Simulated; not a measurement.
**Geometry relaxation, with input and output: AlSi₂₇C₂₈ (charge −1) (part 3 of 3)**

Continued. System: AlSi₂₇C₂₈ (defect cell, 56 atoms in the cell, total charge −1). Method: DFT PBE, scalar-relativistic, plane waves, PAW, no spin polarisation; cutoff 420 eV, 2×2×2 k-mesh, Gaussian smearing of 0.01 eV. The structure derives from a Materials Project entry.

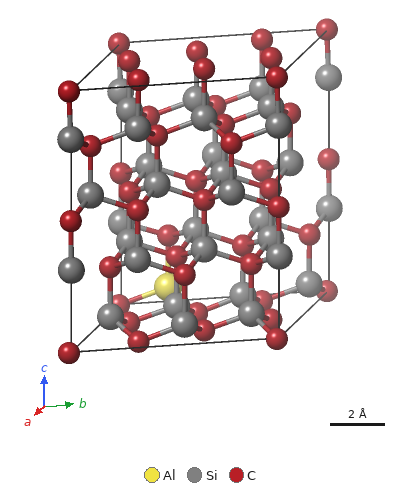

The geometry at step 3 of the log (ball-and-stick view of the cell of the calculation, seen slightly off an axis).

### Trajectory as extended XYZ (Å, eV, eV/Å), 4 frames, from step=1 to step=4
```
56
Lattice="-6.1882 5.3592 0.0000 7.7353 2.6796 0.0000 0.0000 0.0000 -10.1293" Properties=species:S:1:pos:R:3:forces:R:3 step=1 energy=-24731.17542
Al    1.5550    0.9199   -0.6657   -0.2327  -0.5807   0.8756
Si    0.0052    3.5730   -0.6262   -0.3309   0.2264   0.2239
Si   -1.5507    6.2464   -0.6265    0.0964  -0.1184   0.2840
Si    3.0775    3.5841   -0.6276   -0.2929  -0.0325   0.4058
Si    1.5427    6.2566   -0.6264   -0.0509  -0.4543   0.1378
Si    6.1848    3.5527   -0.6277    0.1792  -0.2218   0.3332
Si   -3.0770    3.5797   -0.6274    0.0001  -0.1050   0.2221
Si   -0.0001    1.7837   -5.6980    0.0019  -0.0133  -0.1255
Si   -1.5417    4.4596   -5.6932    0.0052   0.0040  -0.1404
Si    3.0906    1.7853   -5.6980   -0.0143   0.0005  -0.1074
Si    1.5472    4.4736   -5.6933   -0.0015   0.0003  -0.1424
Si   -0.0094    7.1416   -5.6934    0.0019  -0.0064  -0.1415
Si    4.6399    4.4651   -5.6919   -0.0012   0.0055  -0.1106
Si   -4.6415    4.4672   -5.6981    0.0042   0.0035  -0.1301
Si   -6.1813    5.3629   -3.1734    0.0691   0.0345   0.1191
Si   -1.5471    2.6760   -3.1579    0.0040   0.0134   0.0817
Si   -3.1031    5.3637   -3.1732   -0.0436   0.0526   0.0936
Si    1.5455    2.6694   -3.1733   -0.0194   0.0589   0.0019
Si   -0.0014    5.3584   -3.1575    0.0162   0.0101   0.0867
Si    4.6371    2.6787   -3.1582    0.0118  -0.0160   0.0850
Si    3.0943    5.3606   -3.1580   -0.0134   0.0310   0.0869
Si   -6.1994    5.3515   -8.2331   -0.0211  -0.1127  -0.3465
Si   -1.5438    2.6748   -8.2301    0.0178   0.0076  -0.1412
Si   -3.0839    5.3532   -8.2331    0.0309  -0.0571  -0.3103
Si    1.5453    2.6918   -8.2334   -0.0997   0.0357  -0.0456
Si   -0.0009    5.3585   -8.2295   -0.0003   0.0011  -0.1822
Si    4.6342    2.6774   -8.2304    0.0160  -0.0164  -0.1130
Si    3.0948    5.3648   -8.2305   -0.0249   0.0102  -0.1410
C     1.5465    0.9012   -2.6160   -0.0018  -0.1554  -0.5617
C    -0.0001    3.5709   -2.5344    0.0122  -0.0102  -0.1127
C    -1.5497    6.2513   -2.5345   -0.0048   0.0195  -0.1270
C     3.0891    3.5740   -2.5352   -0.0040  -0.0207  -0.0883
C     1.5463    6.2532   -2.5346    0.0202  -0.0136  -0.1431
C     6.1870    3.5676   -2.5352   -0.0120   0.0211  -0.1190
C    -3.0916    3.5742   -2.5351   -0.0206  -0.0082  -0.1275
C     0.0003    1.7832   -7.6012   -0.0094  -0.0152   0.0862
C    -1.5381    4.4562   -7.5896   -0.0071   0.0020   0.1327
C     3.0901    1.7857   -7.6012   -0.0003   0.0114   0.0336
C     1.5489    4.4785   -7.5897    0.0181  -0.0020   0.1297
C    -0.0140    7.1408   -7.5897   -0.0121   0.0125   0.1504
C     4.6401    4.4653   -7.5987    0.0007  -0.0041   0.0855
C    -4.6408    4.4677   -7.6011    0.0172   0.0046   0.1189
C     1.5450    2.6893   -5.0750    0.0059   0.0133   0.0416
C    -0.0013    5.3583   -5.0548   -0.0053  -0.0030   0.0659
C     4.6352    2.6792   -5.0581   -0.0063   0.0107   0.0465
C     3.0957    5.3623   -5.0581    0.0105  -0.0151   0.0490
C    -0.0101   -0.0068   -5.0752    0.0045   0.0033   0.0704
C    -1.5464    2.6744   -5.0580   -0.0050  -0.0055   0.0461
C    -3.0859    5.3536   -5.0750   -0.0025   0.0008   0.0582
C     1.5078    2.7677  -10.0851    0.8910  -0.0597  -0.3033
C    -0.0016    5.3585  -10.1275   -0.0018  -0.0422  -0.1682
C     4.6196    2.6818  -10.1269   -0.1443   0.0273  -0.1041
C     3.1056    5.3740  -10.1271    0.0707  -0.0535  -0.1163
C    -0.0758   -0.0876  -10.1025    0.1420   1.2130   0.0579
C    -1.5408    2.6595  -10.1269   -0.0158  -0.1118  -0.1143
C    -3.0128    5.3068  -10.1032   -0.2478   0.4200   0.0528
56
Lattice="-6.1882 5.3592 0.0000 7.7353 2.6796 0.0000 0.0000 0.0000 -10.1293" Properties=species:S:1:pos:R:3:forces:R:3 step=2 energy=-24731.24423
Al    1.5501    0.9021   -0.6515   -0.1011  -0.2357   0.4131
Si    0.0089    3.5691   -0.6176   -0.1835   0.1076  -0.0114
Si   -1.5478    6.2430   -0.6196   -0.0081  -0.0175   0.0557
Si    3.0780    3.5909   -0.6240   -0.2395  -0.1327   0.1597
Si    1.5424    6.2660   -0.6163   -0.0192  -0.3796  -0.0683
Si    6.1790    3.5495   -0.6230    0.1144  -0.0850   0.1182
Si   -3.0748    3.5842   -0.6209    0.0146  -0.0970   0.0348
Si   -0.0009    1.7822   -5.7020    0.0087   0.0048  -0.0250
Si   -1.5409    4.4593   -5.6960   -0.0046   0.0023  -0.0297
Si    3.0895    1.7852   -5.7030   -0.0077   0.0002  -0.0261
Si    1.5468    4.4744   -5.6970   -0.0006  -0.0153  -0.0280
Si   -0.0102    7.1406   -5.6950    0.0059   0.0022  -0.0314
Si    4.6397    4.4651   -5.6946   -0.0012   0.0002  -0.0116
Si   -4.6415    4.4669   -5.7004   -0.0006   0.0061  -0.0210
Si   -6.1827    5.3623   -3.1692    0.0787   0.0388   0.0324
Si   -1.5468    2.6774   -3.1535    0.0058   0.0037   0.0344
Si   -3.1015    5.3640   -3.1709   -0.0662   0.0364   0.0395
Si    1.5446    2.6683   -3.1732   -0.0088   0.0283   0.0267
Si    0.0003    5.3581   -3.1507   -0.0004  -0.0050   0.0259
Si    4.6364    2.6783   -3.1548   -0.0002   0.0041   0.0299
Si    3.0938    5.3617   -3.1533    0.0018   0.0047   0.0289
Si   -6.2009    5.3497   -8.2393   -0.0153  -0.0234  -0.1019
Si   -1.5438    2.6740   -8.2364    0.0056  -0.0156  -0.0124
Si   -3.0834    5.3519   -8.2389    0.0158  -0.0030  -0.1120
Si    1.5433    2.6918   -8.2427   -0.0177  -0.0027   0.0413
Si   -0.0007    5.3580   -8.2368   -0.0045  -0.0042  -0.0035
Si    4.6334    2.6764   -8.2352   -0.0238  -0.0049  -0.0114
Si    3.0942    5.3657   -8.2360    0.0016  -0.0071  -0.0065
C     1.5464    0.8967   -2.6205   -0.0059  -0.0996  -0.3047
C     0.0012    3.5698   -2.5297   -0.0096   0.0007  -0.0898
C    -1.5489    6.2514   -2.5311    0.0001   0.0006  -0.0720
C     3.0878    3.5738   -2.5341    0.0195   0.0121  -0.0553
C     1.5471    6.2540   -2.5288   -0.0030   0.0096  -0.0873
C     6.1855    3.5685   -2.5335   -0.0035  -0.0098  -0.0579
C    -3.0918    3.5752   -2.5322    0.0004  -0.0035  -0.0734
C    -0.0005    1.7813   -7.6045   -0.0087   0.0108   0.0404
C    -1.5374    4.4555   -7.5912   -0.0046   0.0030   0.0364
C     3.0879    1.7855   -7.6060    0.0243  -0.0002   0.0521
C     1.5489    4.4780   -7.5923   -0.0013   0.0095   0.0374
C    -0.0153    7.1395   -7.5901    0.0085   0.0042   0.0265
C     4.6395    4.4651   -7.6011   -0.0004   0.0007   0.0350
C    -4.6408    4.4681   -7.6024   -0.0030  -0.0110   0.0294
C     1.5440    2.6897   -5.0760    0.0055   0.0060   0.0005
C    -0.0012    5.3577   -5.0500    0.0037   0.0031  -0.0207
C     4.6339    2.6791   -5.0565    0.0049   0.0004  -0.0160
C     3.0956    5.3619   -5.0553    0.0008   0.0045  -0.0230
C    -0.0106   -0.0077   -5.0722   -0.0133  -0.0020  -0.0216
C    -1.5463    2.6740   -5.0557   -0.0072  -0.0016  -0.0183
C    -3.0854    5.3537   -5.0738    0.0099  -0.0068  -0.0134
C     1.5288    2.7587  -10.0969    0.4426   0.0797  -0.0939
C     0.0020    5.3560  -10.1325   -0.0177   0.0244   0.0042
C     4.6126    2.6801  -10.1301    0.0449   0.0480  -0.0107
C     3.1073    5.3793  -10.1306    0.0251  -0.0227   0.0026
C    -0.0751   -0.0609  -10.1023    0.0614   0.5741   0.0756
C    -1.5412    2.6554  -10.1313   -0.0127   0.0060   0.0079
C    -3.0175    5.3159  -10.1026   -0.1103   0.1492   0.0695
56
Lattice="-6.1882 5.3592 0.0000 7.7353 2.6796 0.0000 0.0000 0.0000 -10.1293" Properties=species:S:1:pos:R:3:forces:R:3 step=3 energy=-24731.26489
Al    1.5459    0.8923   -0.6326   -0.0029   0.0028  -0.0037
Si    0.0063    3.5723   -0.6189   -0.0080   0.0103   0.0116
Si   -1.5524    6.2443   -0.6186    0.0124   0.0078   0.0092
Si    3.0741    3.5852   -0.6203    0.0166   0.0059   0.0071
Si    1.5412    6.2585   -0.6186    0.0005  -0.0173   0.0116
Si    6.1848    3.5488   -0.6199   -0.0057   0.0201   0.0059
Si   -3.0749    3.5815   -0.6201   -0.0029  -0.0130   0.0126
Si   -0.0001    1.7830   -5.7027    0.0024   0.0033  -0.0007
Si   -1.5414    4.4592   -5.6973   -0.0038   0.0001  -0.0001
Si    3.0897    1.7852   -5.7026    0.0023  -0.0019   0.0021
Si    1.5467    4.4739   -5.6972    0.0017  -0.0015  -0.0036
Si   -0.0102    7.1410   -5.6972    0.0017   0.0032  -0.0046
Si    4.6395    4.4650   -5.6950   -0.0010  -0.0038   0.0102
Si   -4.6416    4.4671   -5.7023   -0.0022   0.0025  -0.0066
Si   -6.1803    5.3632   -3.1718    0.0031  -0.0024   0.0015
Si   -1.5469    2.6760   -3.1538   -0.0055   0.0006  -0.0024
Si   -3.1045    5.3637   -3.1716   -0.0055   0.0007  -0.0007
Si    1.5450    2.6677   -3.1714    0.0012  -0.0066  -0.0028
Si   -0.0014    5.3581   -3.1530   -0.0058  -0.0018  -0.0059
Si    4.6366    2.6780   -3.1539    0.0042   0.0043  -0.0015
Si    3.0935    5.3614   -3.1535    0.0031  -0.0137  -0.0048
Si   -6.2014    5.3504   -8.2398    0.0003   0.0032   0.0017
Si   -1.5435    2.6736   -8.2354    0.0055   0.0027  -0.0025
Si   -3.0828    5.3522   -8.2396   -0.0075  -0.0034  -0.0024
Si    1.5445    2.6934   -8.2403    0.0062  -0.0079   0.0024
Si   -0.0017    5.3583   -8.2350    0.0019   0.0016  -0.0020
Si    4.6328    2.6767   -8.2355    0.0001  -0.0058   0.0014
Si    3.0946    5.3650   -8.2354   -0.0051   0.0085  -0.0021
C     1.5457    0.8916   -2.6272   -0.0019   0.0100   0.0109
C     0.0000    3.5701   -2.5340    0.0039  -0.0030   0.0065
C    -1.5509    6.2502   -2.5339   -0.0002   0.0061   0.0049
C     3.0886    3.5738   -2.5350   -0.0071  -0.0025   0.0063
C     1.5455    6.2536   -2.5337    0.0074   0.0066   0.0022
C     6.1871    3.5671   -2.5347    0.0032  -0.0029   0.0023
C    -3.0920    3.5742   -2.5345    0.0007   0.0087  -0.0023
C     0.0006    1.7831   -7.6036   -0.0117  -0.0038   0.0099
C    -1.5382    4.4555   -7.5908    0.0059  -0.0009   0.0057
C     3.0892    1.7854   -7.6033    0.0038   0.0066   0.0040
C     1.5485    4.4792   -7.5909   -0.0002   0.0012   0.0055
C    -0.0151    7.1403   -7.5908   -0.0015  -0.0019   0.0036
C     4.6397    4.4648   -7.5999   -0.0012   0.0039   0.0001
C    -4.6412    4.4679   -7.6033    0.0037  -0.0064   0.0109
C     1.5445    2.6900   -5.0754   -0.0002  -0.0008  -0.0029
C    -0.0016    5.3581   -5.0528   -0.0005  -0.0007  -0.0018
C     4.6344    2.6789   -5.0571    0.0001   0.0022  -0.0036
C     3.0953    5.3622   -5.0568    0.0026   0.0004  -0.0047
C    -0.0113   -0.0077   -5.0757    0.0010   0.0023   0.0003
C    -1.5466    2.6738   -5.0570    0.0004   0.0009  -0.0042
C    -3.0852    5.3529   -5.0755   -0.0003   0.0009  -0.0025
C     1.5433    2.7613  -10.0982   -0.0073   0.0089  -0.0236
C    -0.0017    5.3585  -10.1314    0.0030  -0.0036  -0.0037
C     4.6173    2.6830  -10.1303   -0.0106  -0.0073   0.0009
C     3.1077    5.3761  -10.1303   -0.0038  -0.0006   0.0019
C    -0.0709   -0.0440  -10.0976   -0.0154  -0.0102  -0.0290
C    -1.5407    2.6572  -10.1301    0.0023  -0.0080  -0.0010
C    -3.0233    5.3194  -10.0975    0.0172  -0.0032  -0.0284
56
Lattice="-6.1882 5.3592 0.0000 7.7353 2.6796 0.0000 0.0000 0.0000 -10.1293" Properties=species:S:1:pos:R:3:forces:R:3 step=4 energy=-24731.26509
Al    1.5456    0.8924   -0.6328   -0.0001  -0.0007  -0.0001
Si    0.0057    3.5727   -0.6185   -0.0028   0.0008  -0.0007
Si   -1.5514    6.2448   -0.6184    0.0013   0.0014  -0.0009
Si    3.0746    3.5853   -0.6198    0.0012   0.0004   0.0006
Si    1.5413    6.2572   -0.6184    0.0003  -0.0034  -0.0011
Si    6.1841    3.5495   -0.6198   -0.0007   0.0023   0.0003
Si   -3.0750    3.5808   -0.6198   -0.0008  -0.0022   0.0004
Si    0.0000    1.7832   -5.7025    0.0007   0.0001   0.0000
Si   -1.5417    4.4594   -5.6974   -0.0005   0.0008   0.0001
Si    3.0898    1.7851   -5.7025   -0.0001  -0.0008   0.0002
Si    1.5468    4.4738   -5.6974    0.0000  -0.0006   0.0002
Si   -0.0098    7.1413   -5.6974    0.0005   0.0004   0.0002
Si    4.6396    4.4650   -5.6947    0.0000   0.0000   0.0009
Si   -4.6417    4.4674   -5.7025    0.0002   0.0016   0.0001
Si   -6.1801    5.3631   -3.1712    0.0020  -0.0001   0.0005
Si   -1.5471    2.6762   -3.1540   -0.0010   0.0018   0.0000
Si   -3.1047    5.3641   -3.1712   -0.0011   0.0017  -0.0001
Si    1.5449    2.6677   -3.1713   -0.0007  -0.0011   0.0010
Si   -0.0015    5.3581   -3.1533   -0.0009   0.0002  -0.0007
Si    4.6368    2.6784   -3.1540    0.0019   0.0005   0.0007
Si    3.0938    5.3607   -3.1540    0.0001  -0.0023  -0.0001
Si   -6.2015    5.3503   -8.2407   -0.0015   0.0002   0.0016
Si   -1.5434    2.6737   -8.2350    0.0012   0.0001  -0.0012
Si   -3.0829    5.3520   -8.2407    0.0004  -0.0014   0.0013
Si    1.5445    2.6928   -8.2407    0.0008   0.0002   0.0018
Si   -0.0015    5.3582   -8.2348    0.0001  -0.0002  -0.0002
Si    4.6328    2.6766   -8.2350   -0.0005  -0.0008  -0.0010
Si    3.0943    5.3652   -8.2349   -0.0008   0.0009  -0.0013
C     1.5455    0.8922   -2.6268    0.0002  -0.0008   0.0009
C    -0.0001    3.5702   -2.5337    0.0003   0.0006  -0.0005
C    -1.5506    6.2509   -2.5336   -0.0004  -0.0011  -0.0010
C     3.0885    3.5735   -2.5346    0.0002   0.0012  -0.0007
C     1.5462    6.2533   -2.5336   -0.0008   0.0014  -0.0009
C     6.1871    3.5673   -2.5346    0.0001  -0.0006  -0.0010
C    -3.0921    3.5744   -2.5345    0.0005   0.0002  -0.0010
C     0.0001    1.7826   -7.6032    0.0005   0.0001  -0.0015
C    -1.5381    4.4556   -7.5908   -0.0009  -0.0003   0.0006
C     3.0893    1.7853   -7.6032   -0.0005   0.0004  -0.0018
C     1.5484    4.4789   -7.5908    0.0007  -0.0004   0.0006
C    -0.0149    7.1402   -7.5908   -0.0003   0.0010   0.0002
C     4.6396    4.4650   -7.5997    0.0003  -0.0006   0.0003
C    -4.6412    4.4679   -7.6032    0.0005  -0.0002  -0.0014
C     1.5447    2.6901   -5.0754   -0.0002   0.0006  -0.0006
C    -0.0016    5.3581   -5.0531    0.0002   0.0000   0.0009
C     4.6346    2.6790   -5.0573    0.0005   0.0001   0.0009
C     3.0955    5.3622   -5.0573   -0.0002   0.0002   0.0013
C    -0.0111   -0.0075   -5.0753   -0.0004  -0.0006  -0.0011
C    -1.5465    2.6739   -5.0573   -0.0001   0.0005   0.0008
C    -3.0853    5.3531   -5.0753    0.0006  -0.0005  -0.0011
C     1.5427    2.7618  -10.0992    0.0004  -0.0018  -0.0005
C    -0.0015    5.3583  -10.1311    0.0002  -0.0001   0.0009
C     4.6169    2.6828  -10.1297   -0.0006  -0.0008   0.0010
C     3.1076    5.3759  -10.1296    0.0001  -0.0002   0.0000
C    -0.0720   -0.0449  -10.0993    0.0010   0.0009   0.0009
C    -1.5407    2.6568  -10.1297   -0.0004  -0.0004   0.0006
C    -3.0223    5.3191  -10.0993   -0.0006   0.0012   0.0010
```

### Results in brief

| quantity | value |
| --- | --- |
| outcome | converged |
| electrons treated | 224 |
| free energy | −24731.2651 eV |
| Fermi energy | 10.457 eV |
| gap on the k-point mesh | 2.12 eV |
| final volume | 587.87 Å³ |
| largest force (length of the vector) at the end | 0.004 eV/Å |
| hardware | 4 threads of Intel Xeon @ 2.50GHz (Skylake/Cascade Lake), 192 GiB of memory available, shared host |
| wall time | 68 s (CPU time 4.2 min) |
| peak memory | 2.6 GiB |
